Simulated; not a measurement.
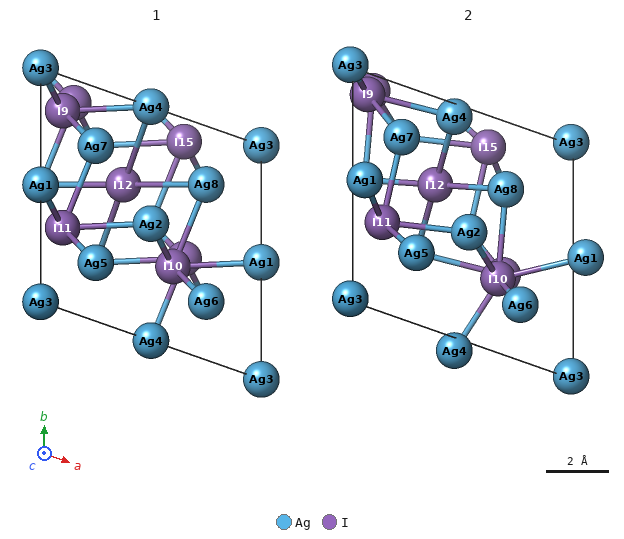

Two geometries of a defect cell of composition Ag₈I₇ (cell charge +1) (started half-way along a vacancy jump, in the symmetry of that start), drawn at one scale. One is the start of a relaxation, the other its converged end. A ball-and-stick model of the cell of the calculation, seen along the c axis.

These are results of DFT PBE+D3(BJ), scalar-relativistic, plane waves, PAW, not measurements. Settings: plane-wave cutoff 420 eV; k-point mesh 4 × 4 × 4; occupations gaussian; smearing width 0.05 eV; no spin polarisation; atoms relaxed in a fixed cell; force threshold 0.02 eV/Å; at most 60 steps.

> Which geometry has the lower energy?

Structure 2 is the relaxed one. Over 6 accepted moves (7 points after the start) the energy falls by 0.784 eV per cell of the calculation. Largest force component: 0.49 eV/Å at the start, 0.0082 eV/Å at the end. The line search rejected the trial step at point 6 of the run, counted from 0. The largest moves, 0.58 Å, are those of I atoms. Largest moves by element: I 0.58 Å, Ag 0.51 Å. The cell doesn't change. Near-neighbour distances that change, for instance: Ag–I 3.484 → 3.001 Å, Ag–Ag 3.106 → 2.857 Å, Ag–I 2.886 → 2.667 Å, Ag–Ag 3.106 → 2.888 Å. Bond angles that change, for instance: I–Ag–I 70.1° → 89.7°, Ag–I–Ag 65.1° → 83.8°, I–Ag–I 114.9° → 96.2°.

Limits of the set-up: the cell is charged, on a uniform background, and energies carry no finite-size correction.

Run time: the PBE+D3(BJ) relaxation behind this (15 atoms in its input) needed 5.1 min of wall time on 4 threads of Arm Neoverse V1, with a peak memory of 2.5 GiB. Launch command: `dft run input.yaml --threads 4 --pin off --max-ram 9216MiB --backend cpu --events-out ev --progress --plain --runs-dir out`. The host was shared, and the program was a development build.
